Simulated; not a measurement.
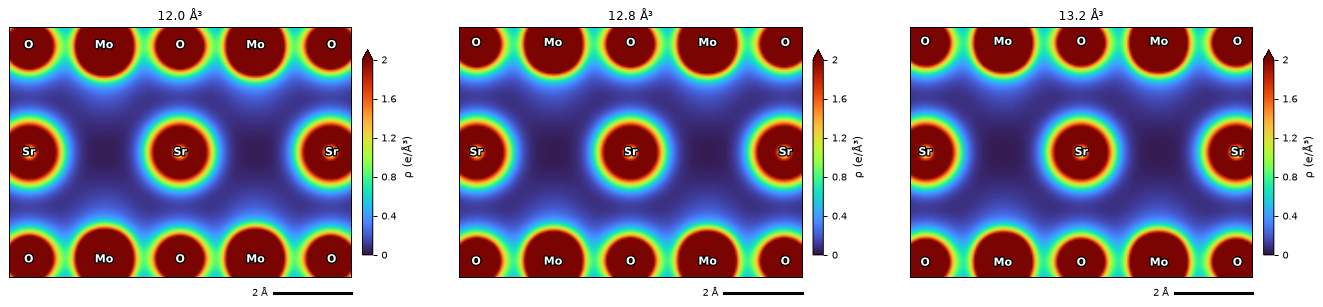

SrMoO3. The valence electron density of cells scaled evenly to different volumes (given per atom above each panel), on the (11̄0) plane of each (indices in the axes of the cell below), at one length scale and on one colour scale.

A structure from a database of computed crystals, not necessarily the ambient phase; computed without spin polarisation.

Method: DFT PBE, scalar-relativistic, plane waves, PAW.

In a PAW calculation such maps are meaningful between the atoms, not at the nuclei.

The largest cell:

```xyz
5
Lattice="4.0751 0.0000 0.0000 0.0000 4.0751 0.0000 0.0000 0.0000 4.0751" Properties=species:S:1:pos:R:3 pbc="T T T"
Sr    2.0375    2.0375    2.0375
Mo    0.0000    0.0000    0.0000
O     2.0375    0.0000    0.0000
O     0.0000    2.0375    0.0000
O     0.0000    0.0000    2.0375
```

| volume (Å³/atom) | Mo–O contact in the plane (Å) | ρ at its midpoint (e/Å³) | pressure (GPa) | 
| --- | --- | --- | --- |
| 12.00 | 1.958 | 0.876 | 13.0 | 
| 12.39 | 1.978 | ? | ? | 
| 12.77 | 1.998 | 0.792 | 0.0 | 
| 13.15 | 2.018 | 0.749 | −5.0 | 
| 13.53 | 2.038 | 0.715 | −9.3 | 

Q: What values belong in the row with question marks?

A: Over the known rows ln ρ falls by 2.56 per Å of Mo–O distance (a least-squares line), which gives 0.832 e/Å³ at 1.978 Å; the calculation gives 0.832 e/Å³. For the pressure, a straight line in volume between the neighbouring rows gives 6.4 GPa; the calculation gives 6.0, lower because pressure rises ever faster on compression.

Wall-clock times with 5 atoms in the input: PBE single point (4 runs), 6.6 to 7.2 s each; PBE cell relaxation, 19 s. They ran on one thread of Arm Neoverse V2. Launch command: `dft run input.yaml --threads 1 --pin off --max-ram 2560MiB --backend cpu --events-out ev --progress --plain --runs-dir out`. Each time covers all that its run computed. The hosts were shared, and the program was a development build.
